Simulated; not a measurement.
**Run report: Al16N16O, nudged elastic band (part 3 of 3)**

The same run, continued: Al16N16O (defect cell, 33 atoms in the cell); DFT PBE, scalar-relativistic, plane waves, PAW, no spin polarisation; cutoff 420 eV, 2×2×2 k-mesh, Gaussian smearing of 0.02 eV. The structure derives from a Materials Project entry. It belongs to a series of runs on one base structure; here: climbing-image band for the jump of O by 1.04 A.

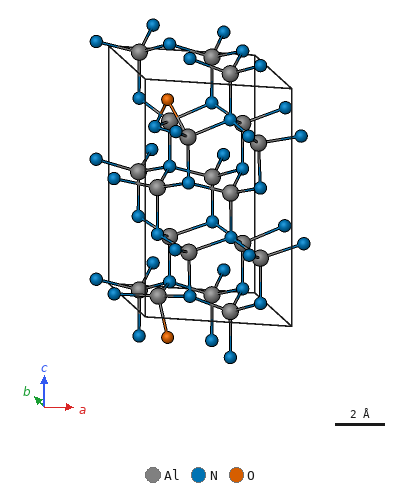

*The input geometry (ball-and-stick view of the cell of the calculation, seen slightly off an axis; bonded neighbours outside the cell are drawn too).*

The last band as extended XYZ (Å, eV, eV/Å):
```
33
Lattice="3.1302 -5.4217 0.0000 -6.2604 0.0000 0.0000 0.0000 0.0000 -10.0361" Properties=species:S:1:pos:R:3:forces:R:3 image=0 energy=-15351.30084
Al    0.0431   -1.8324   -2.6350    0.0031   0.0004   0.0030
Al    0.0010   -1.8077   -7.4879    0.0065  -0.0045   0.0066
Al    1.5528   -4.4830   -2.5752    0.0018   0.0043   0.0074
Al    1.5365   -4.4099   -7.4319   -0.0003   0.0028  -0.0055
Al   -3.1669   -1.8143   -2.5745   -0.0005  -0.0025   0.0035
Al   -3.2380   -1.8364   -7.4325   -0.0047  -0.0020  -0.0023
Al   -1.5713   -4.5147   -2.4940   -0.0023   0.0019   0.0054
Al   -1.5710   -4.5146   -7.5538   -0.0009  -0.0010  -0.0018
Al   -1.5218   -0.9281   -0.4816   -0.0083  -0.0001  -0.0076
Al   -1.5640   -0.9039   -5.0512   -0.0001  -0.0001   0.0006
Al    0.0056   -3.5981   -0.0252    0.0018  -0.0029  -0.0022
Al   -0.0243   -3.6211   -5.0173    0.0009   0.0014   0.0010
Al   -4.7065   -0.9169   -0.0251    0.0003  -0.0001  -0.0049
Al   -4.7014   -0.8790   -5.0174    0.0003   0.0001   0.0044
Al   -3.1471   -3.6047   -0.0201   -0.0008  -0.0014  -0.0030
Al   -3.1245   -3.6171   -4.9946   -0.0009  -0.0014   0.0009
N     0.0973   -1.8635   -0.7864   -0.0025   0.0047   0.0029
N     0.0239   -1.8207   -5.5595   -0.0039   0.0002  -0.0003
N     1.5576   -4.4942   -0.6687    0.0035  -0.0026   0.0005
N     1.5584   -4.4840   -5.5378   -0.0025  -0.0038  -0.0010
N    -3.1541   -1.8126   -0.6682    0.0024   0.0011  -0.0012
N    -3.1626   -1.8177   -5.5383   -0.0003   0.0011   0.0029
N    -1.5728   -4.5138   -0.5787   -0.0021   0.0020   0.0015
N    -1.5794   -4.5095   -5.6439   -0.0009  -0.0010   0.0031
N    -1.5660   -0.9033   -3.0860   -0.0003   0.0010  -0.0018
N    -1.7023   -0.8244   -7.6022   -0.0009   0.0036  -0.0043
N    -0.0284   -3.6386   -3.1418   -0.0008  -0.0033  -0.0001
N    -0.0027   -3.6025   -8.1192    0.0003   0.0017  -0.0032
N    -4.6887   -0.8673   -3.1415    0.0026   0.0026  -0.0047
N    -4.7071   -0.9073   -8.1194    0.0014   0.0016   0.0000
N    -3.1217   -3.6193   -3.1087    0.0024  -0.0009  -0.0017
N    -3.1556   -3.5998   -8.1241   -0.0009   0.0001  -0.0009
O    -1.0453   -1.2033   -8.8646    0.0066  -0.0032   0.0027
33
Lattice="3.1302 -5.4217 0.0000 -6.2604 0.0000 0.0000 0.0000 0.0000 -10.0361" Properties=species:S:1:pos:R:3:forces:R:3 image=1 energy=-15351.20130
Al    0.0366   -1.8300   -2.6237    0.0072   0.0059  -0.0150
Al   -0.0131   -1.8073   -7.4980    0.0039   0.0418  -0.0447
Al    1.5551   -4.4831   -2.6023   -0.0094  -0.0028   0.0183
Al    1.5134   -4.4501   -7.4308   -0.0447   0.1196   0.0796
Al   -3.1537   -1.8189   -2.5674   -0.0071   0.0041  -0.0017
Al   -3.2674   -1.8824   -7.4388    0.0405   0.0322   0.0006
Al   -1.5695   -4.5213   -2.4980   -0.0031   0.0029   0.0038
Al   -1.5789   -4.5307   -7.5581    0.0025   0.0007   0.0037
Al   -1.5339   -0.9085   -0.4547    0.0171  -0.0186  -0.0260
Al   -1.5541   -0.8993   -5.0658   -0.0046  -0.0041   0.0068
Al   -0.0022   -3.6052   -0.0506   -0.0071   0.0162   0.0183
Al   -0.0169   -3.6137   -5.0180   -0.0229   0.0127   0.0063
Al   -4.7115   -0.9250   -0.0190    0.0095   0.0041   0.0047
Al   -4.6894   -0.8839   -5.0140   -0.0111   0.0034  -0.0136
Al   -3.1609   -3.6271   -0.0216   -0.0041  -0.0015   0.0023
Al   -3.1107   -3.6147   -4.9992   -0.0054   0.0058   0.0102
N     0.0686   -1.8532   -0.7650    0.0372  -0.0022  -0.0399
N     0.0371   -1.8178   -5.5664   -0.0184   0.0086  -0.0150
N     1.5443   -4.4771   -0.7117   -0.0131  -0.0253   0.0470
N     1.5677   -4.4702   -5.5330   -0.0165   0.0056   0.0358
N    -3.1445   -1.8202   -0.6436   -0.0080  -0.0067  -0.0115
N    -3.1518   -1.8181   -5.5455   -0.0067   0.0042   0.0027
N    -1.5812   -4.5264   -0.5832   -0.0013   0.0079   0.0013
N    -1.5668   -4.5136   -5.6472   -0.0132   0.0068   0.0033
N    -1.5638   -0.9042   -3.1002   -0.0039   0.0014   0.0138
N    -1.7350   -0.8807   -7.5470   -0.0376   0.1974  -0.0620
N    -0.0321   -3.6336   -3.1432   -0.0031   0.0038   0.0064
N    -0.0195   -3.5996   -8.1459   -0.0226   0.0343   0.0150
N    -4.6831   -0.8790   -3.1318    0.0000   0.0075  -0.0140
N    -4.7043   -0.9250   -8.1194    0.0308   0.0110   0.0052
N    -3.1115   -3.6193   -3.1143   -0.0113   0.0001   0.0149
N    -3.1764   -3.6345   -8.1234   -0.0141  -0.0060   0.0004
O    -0.9879   -0.9039   -8.8251    0.1407  -0.4707  -0.0570
33
Lattice="3.1302 -5.4217 0.0000 -6.2604 0.0000 0.0000 0.0000 0.0000 -10.0361" Properties=species:S:1:pos:R:3:forces:R:3 image=2 energy=-15351.05252
Al    0.0298   -1.8305   -2.6156   -0.0049   0.0042  -0.0038
Al   -0.0139   -1.8302   -7.4788    0.0105  -0.0045  -0.0015
Al    1.5598   -4.4806   -2.6156    0.0012  -0.0063  -0.0038
Al    1.5383   -4.5186   -7.4788    0.0014   0.0113  -0.0015
Al   -3.1489   -1.8180   -2.5676    0.0045   0.0026  -0.0043
Al   -3.2968   -1.9034   -7.4375   -0.0132  -0.0076   0.0046
Al   -1.5687   -4.5201   -2.5014   -0.0005  -0.0003  -0.0037
Al   -1.5810   -4.5272   -7.5595    0.0011   0.0007   0.0041
Al   -1.5424   -0.8905   -0.4376    0.0049   0.0029  -0.0071
Al   -1.5513   -0.8957   -5.0726    0.0004   0.0002  -0.0031
Al    0.0012   -3.6138   -0.0598   -0.0001  -0.0001   0.0073
Al   -0.0056   -3.6177   -5.0245   -0.0023  -0.0014  -0.0088
Al   -4.7177   -0.9248   -0.0213    0.0027   0.0000   0.0056
Al   -4.6854   -0.8834   -5.0070   -0.0019   0.0022  -0.0067
Al   -3.1597   -3.6233   -0.0213    0.0013   0.0023   0.0056
Al   -3.1078   -3.6159   -5.0070    0.0010  -0.0028  -0.0067
N     0.0436   -1.8486   -0.7401   -0.0008   0.0013   0.0052
N     0.0466   -1.8198   -5.5561   -0.0029   0.0031   0.0013
N     1.5511   -4.4596   -0.7401    0.0007  -0.0013   0.0052
N     1.5775   -4.4714   -5.5561    0.0013  -0.0041   0.0013
N    -3.1429   -1.8146   -0.6368   -0.0002  -0.0001   0.0001
N    -3.1502   -1.8188   -5.5453   -0.0015  -0.0009   0.0053
N    -1.5825   -4.5281   -0.5860   -0.0012  -0.0007  -0.0056
N    -1.5603   -4.5153   -5.6491    0.0001   0.0000   0.0015
N    -1.5633   -0.9026   -3.1061   -0.0016  -0.0009   0.0092
N    -1.7228   -0.9946   -7.4986   -0.0109  -0.0063   0.0133
N    -0.0308   -3.6322   -3.1464    0.0023   0.0014   0.0024
N    -0.0066   -3.6183   -8.1571   -0.0003  -0.0002  -0.0054
N    -4.6850   -0.8821   -3.1217   -0.0006  -0.0031   0.0037
N    -4.7263   -0.9298   -8.1242    0.0019   0.0014  -0.0052
N    -3.1064   -3.6163   -3.1217   -0.0030   0.0010   0.0037
N    -3.1684   -3.6281   -8.1242    0.0022   0.0009  -0.0052
O    -1.0697   -0.6176   -8.7907    0.0082   0.0048  -0.0071
33
Lattice="3.1302 -5.4217 0.0000 -6.2604 0.0000 0.0000 0.0000 0.0000 -10.0361" Properties=species:S:1:pos:R:3:forces:R:3 image=3 energy=-15351.20130
Al    0.0253   -1.8334   -2.6023   -0.0071  -0.0068   0.0183
Al    0.0330   -1.8860   -7.4308    0.0812  -0.0985   0.0797
Al    1.5636   -4.4750   -2.6237    0.0087   0.0033  -0.0150
Al    1.5585   -4.5294   -7.4980    0.0381  -0.0175  -0.0447
Al   -3.1521   -1.8217   -2.5674    0.0000  -0.0082  -0.0017
Al   -3.2639   -1.8884   -7.4388    0.0481   0.0189   0.0006
Al   -1.5701   -4.5202   -2.4980    0.0009  -0.0042   0.0038
Al   -1.5830   -4.5237   -7.5581    0.0019   0.0018   0.0037
Al   -1.5537   -0.8742   -0.4547   -0.0076   0.0241  -0.0260
Al   -1.5559   -0.8962   -5.0658   -0.0058  -0.0019   0.0068
Al    0.0069   -3.6209   -0.0506    0.0105  -0.0142   0.0183
Al   -0.0078   -3.6295   -5.0180   -0.0005  -0.0261   0.0063
Al   -4.7216   -0.9239   -0.0216   -0.0034  -0.0028   0.0023
Al   -4.6858   -0.8866   -4.9992    0.0023  -0.0076   0.0102
Al   -3.1568   -3.6178   -0.0190    0.0083   0.0061   0.0047
Al   -3.1102   -3.6192   -5.0140   -0.0026  -0.0113  -0.0136
N     0.0251   -1.8457   -0.7117   -0.0285   0.0013   0.0470
N     0.0428   -1.8290   -5.5330   -0.0034  -0.0171   0.0358
N     1.5596   -4.4356   -0.7650    0.0167   0.0333  -0.0399
N     1.5745   -4.4807   -5.5664   -0.0018  -0.0202  -0.0150
N    -3.1485   -1.8131   -0.6436   -0.0098  -0.0036  -0.0115
N    -3.1504   -1.8204   -5.5455    0.0003  -0.0079   0.0027
N    -1.5804   -4.5279   -0.5832    0.0062  -0.0051   0.0013
N    -1.5620   -4.5217   -5.6472   -0.0007  -0.0148   0.0033
N    -1.5650   -0.9022   -3.1002   -0.0007  -0.0040   0.0138
N    -1.6302   -1.0622   -7.5470    0.1522  -0.1313  -0.0620
N    -0.0326   -3.6327   -3.1432    0.0017  -0.0046   0.0064
N     0.0031   -3.6387   -8.1459    0.0184  -0.0368   0.0150
N    -4.6901   -0.8850   -3.1143   -0.0056  -0.0098   0.0149
N    -4.7358   -0.9335   -8.1234   -0.0123  -0.0092   0.0004
N    -3.1028   -3.6162   -3.1318    0.0066  -0.0037  -0.0140
N    -3.1532   -3.6116   -8.1194    0.0250   0.0212   0.0052
O    -1.2767   -0.4036   -8.8251   -0.3373   0.3572  -0.0570
33
Lattice="3.1302 -5.4217 0.0000 -6.2604 0.0000 0.0000 0.0000 0.0000 -10.0361" Properties=species:S:1:pos:R:3:forces:R:3 image=4 energy=-15351.30084
Al    0.0242   -1.8354   -2.5752    0.0046  -0.0005   0.0074
Al    0.0794   -1.8861   -7.4319    0.0023  -0.0017  -0.0055
Al    1.5648   -4.4681   -2.6350    0.0019   0.0025   0.0030
Al    1.5652   -4.5169   -7.4879   -0.0007   0.0079   0.0066
Al   -3.1547   -1.8355   -2.5745   -0.0024   0.0008   0.0035
Al   -3.2094   -1.8860   -7.4325   -0.0041  -0.0031  -0.0023
Al   -1.5653   -4.5251   -2.4940    0.0005  -0.0029   0.0054
Al   -1.5650   -4.5249   -7.5538   -0.0014  -0.0003  -0.0018
Al   -1.5647   -0.8539   -0.4816   -0.0042  -0.0071  -0.0076
Al   -1.5648   -0.9025   -5.0512   -0.0001  -0.0001   0.0006
Al    0.0170   -3.6178   -0.0252   -0.0016   0.0030  -0.0022
Al   -0.0179   -3.6322   -5.0173    0.0016   0.0000   0.0010
Al   -4.6953   -0.9231   -0.0201   -0.0016   0.0000  -0.0030
Al   -4.6948   -0.8974   -4.9946   -0.0016  -0.0001   0.0009
Al   -3.1473   -3.6175   -0.0251    0.0001   0.0003  -0.0049
Al   -3.1119   -3.6321   -5.0174    0.0002   0.0002   0.0044
N     0.0169   -1.8257   -0.6687   -0.0005   0.0043   0.0005
N     0.0262   -1.8301   -5.5378   -0.0046  -0.0002  -0.0011
N     1.5650   -4.4057   -0.7864    0.0028  -0.0045   0.0029
N     1.5654   -4.4906   -5.5595   -0.0018  -0.0034  -0.0003
N    -3.1468   -1.8253   -0.6682    0.0021   0.0016  -0.0012
N    -3.1555   -1.8301   -5.5383    0.0009  -0.0008   0.0029
N    -1.5652   -4.5269   -0.5787    0.0007  -0.0028   0.0015
N    -1.5648   -4.5347   -5.6439   -0.0013  -0.0003   0.0031
N    -1.5653   -0.9045   -3.0860    0.0007  -0.0007  -0.0018
N    -1.5651   -1.0621   -7.6022    0.0027  -0.0026  -0.0043
N    -0.0351   -3.6270   -3.1418   -0.0032   0.0009  -0.0001
N     0.0090   -3.6228   -8.1192    0.0016  -0.0006  -0.0032
N    -4.6953   -0.8938   -3.1087    0.0004   0.0025  -0.0017
N    -4.6953   -0.9330   -8.1241   -0.0003  -0.0008  -0.0009
N    -3.0955   -3.6269   -3.1415    0.0035   0.0010  -0.0047
N    -3.1393   -3.6228   -8.1194    0.0021   0.0003   0.0000
O    -1.5647   -0.3036   -8.8646    0.0006   0.0073   0.0027
```

Key numbers:

- outcome: converged
- highest image above the start: 0.248 eV
- highest image above the end: 0.248 eV
- electrons treated: 134
- wall time: 1.7 min (CPU time 5.2 min)
- peak memory: 1.7 GiB

Remarks:

The order of the saddle point was not checked.

Hardware: 4 threads of Arm Neoverse V2. The host was shared, and the program was a development build.
